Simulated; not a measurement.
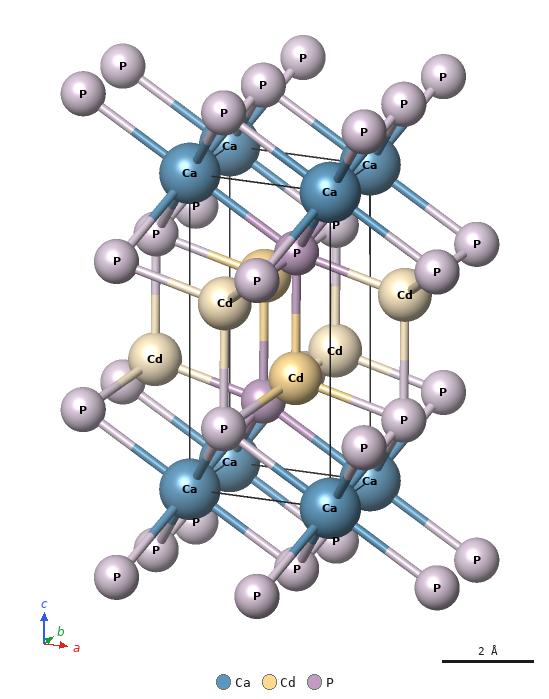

The crystal in a ball-and-stick representation, seen slightly off an axis. The unit cell is drawn as a box. Atoms of adjacent cells appear where they bond to atoms in the box, in fainter colours.

CaCd2P2, a = 4.290 Å, b = 4.385 Å, c = 7.041 Å, α = 90.00°, β = 90.00°, γ = 122.22°. Strictly the space group is P-1 (No. 2, within 0.01 Å). It is a distorted form of a primitive hexagonal structure, space group P-3m1 (No. 164) within 0.45 Å: CaAl₂Si₂ type. The cell started as a structure based on an entry of the Crystallography Open Database. The cell was then strained or its atoms displaced on purpose. It was run through an electronic-structure code as a DFT input.

This one geometry was computed with an electronic-structure code (DFT, plane waves, PAW) at three levels of theory: HSE06, r2SCAN and PBE. It was relaxed with r2SCAN and then strained.

Q: How does the band gap change with the level of theory?

A: PBE: a gap of 0.70 eV, direct; r2SCAN: a gap of 1.12 eV, indirect; HSE06: a gap of 1.42 eV, direct.

Q: Collect the results in a table.

A:
| level | cutoff (eV) | k-mesh of the run's cell | gap (eV) | pressure (GPa) |
| --- | --- | --- | --- | --- |
| HSE06 | 420 | 6×6×2 | 1.42 | 0.2 |
| r2SCAN | 500 | 12×12×4 | 1.12 | 0.1 |
| PBE | 420 | 12×12×4 | 0.70 | 1.1 |

Gaps are taken on the k-mesh, the band path or extra points of each run.

Wall-clock times with 5 atoms in the input: PBE single point, 20 s; r2SCAN single point, 55 s; HSE06 single point, 2.1 min. They ran on 4 threads of Arm Neoverse V1. Launch command: `dft run input.yaml --threads 4 --pin off --max-ram 4608MiB --backend cpu --events-out ev --progress --plain --runs-dir out`. The times give a sense of scale, and aren't a controlled comparison. The hosts were shared, and the program was a development build.
